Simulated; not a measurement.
System: SiC, space group F-43m (No. 216).

Structure:
```xyz
12
Lattice="2.1740 -2.1740 0.0000 2.1740 0.0000 -2.1740 8.6960 8.6960 8.6960" Properties=species:S:1:pos:R:3 pbc="T T T"
Si    3.4419   -0.9061   -0.9061
Si    7.7899    7.7899    7.7899
Si    3.4419    1.2679    1.2679
Si    7.7899    3.4419    3.4419
Si    3.4419    3.4419    3.4419
Si    7.7899    5.6159    5.6159
C     6.7029    2.3549    2.3549
C     6.7029    0.1809    0.1809
C     6.7029    4.5289    4.5289
C    11.0509    6.7029    6.7029
C     6.7029    6.7029    6.7029
C     2.3549    0.1809    0.1809
```

Computed with an electronic-structure code: rigid slide of a crystal across a plane by tilting cell vector c, one fault a cell, unrelaxed, by plane-wave density functional theory with PAW datasets, free energies less that of the undisturbed cell; scalar-relativistic. Level: r2SCAN, no spin polarisation.

wave cutoff 500 eV; k mesh 10×10×2; occupations Gaussian; smearing width 0.05 eV; k shift (0, 0, 0) (mesh steps); start as given; height of the cut 0 (fraction of cell vector c); slip vector (1, 0) (multiples of cell vectors a and b).

The points at slip 0.6, 0.7, 0.8 and 0.9 follow from computed ones by symmetry.

Predict the fault energy against slip. The slip takes the values 0.0, 0.1, 0.2, 0.3, 0.4, 0.5, 0.6, 0.7, 0.8, 0.9.

The highest fault energy among the points, a lower bound to the barrier to rigid slip along this vector, is 4230 mJ/m² at slip 0.5; no local minimum, hence no metastable fault, shows among the points. The spacing at cut is 1.88 Å.

```tsv
slip (fraction of the slip vector)	fault energy (mJ/m²)
0.0	0.0
0.1	312.7
0.2	1220.1
0.3	2530.2
0.4	3742.4
0.5	4229.5
0.6	3742.4
0.7	2530.2
0.8	1220.1
0.9	312.7
```

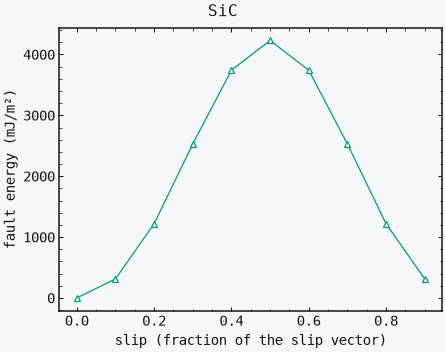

Caveats: reference crystal is not relaxed.

Time and hardware: 6 of the runs behind this (r2SCAN single point; inputs of 12 atoms) took 19 s to 1.7 min of wall time each (median 79 s), on 2 threads of Intel Xeon at 2.5 GHz (Skylake/Cascade Lake). Launch command: `dft run input.yaml --threads 2 --pin off --max-ram 5120MiB --backend cpu --events-out ev --progress --plain --runs-dir out`. The hosts were shared, and the program was a development build.
